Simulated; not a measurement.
Input structure:

```cif
data_structure
_symmetry_space_group_name_H-M 'R 3 m :H'
_symmetry_Int_Tables_number 160
_cell_length_a 3.1572
_cell_length_b 3.1572
_cell_length_c 18.1179
_cell_angle_alpha 90.000
_cell_angle_beta 90.000
_cell_angle_gamma 120.000
_cell_volume 156.40
loop_
_atom_site_label
_atom_site_type_symbol
_atom_site_symmetry_multiplicity
_atom_site_Wyckoff_symbol
_atom_site_fract_x
_atom_site_fract_y
_atom_site_fract_z
_atom_site_occupancy
W1 W 3 a 0.66667 0.33333 0.33268 1
S1 S 3 a 0.66667 0.33333 0.08611 1
S2 S 3 a 0.33333 0.66667 0.24584 1
```

**Interpret the file: composition, symmetry and coordination.**

The formula is WS$_{2}$. The symmetry is that of R3m (No. 160), on a rhombohedral (trigonal R) lattice. It has 9 atoms to the cell (3 W, 6 S). Each W atom is coordinated by six S in a trigonal prismatic arrangement at 2.41 Å. S is coordinated by three W in a trigonal pyramidal arrangement at 2.41 Å. Some metal-metal contacts may not be counted. The contacts within bonding distance build WS2 layers parallel to (001).

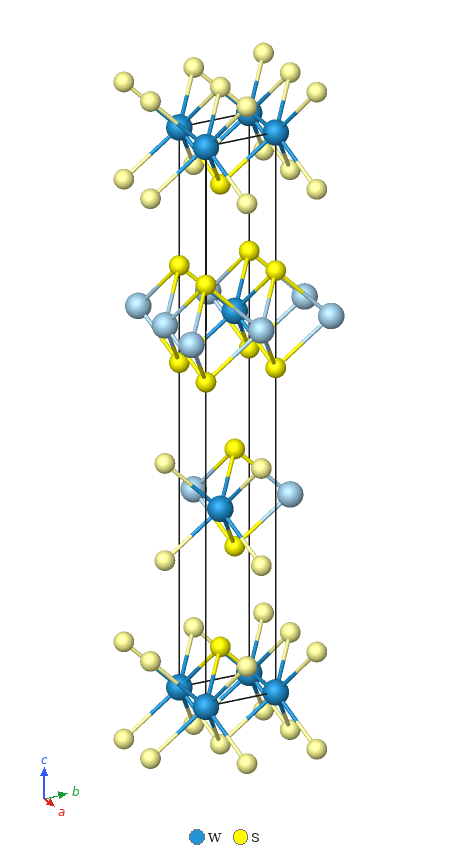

This ball-and-stick model is shown slightly off an axis. The edges of the conventional unit cell are marked. The first bonded neighbours in the surrounding cells are also shown, in fainter colours.

Origin of the cell: a structure as deposited in the Crystallography Open Database. Earlier steps of the study may have refined or changed the cell and positions. It was run through an electronic-structure code as a DFT input.

Timing: a run of the calculation behind this (3 atoms in its input) needed 2.2 min of wall time on one thread of AMD EPYC 9R45 (Zen 5). The command was `dft run input.yaml --threads 1 --pin off --max-ram 2560MiB --backend cpu --events-out ev --progress --plain --runs-dir out`. The host was shared with other jobs. The program was a development build.
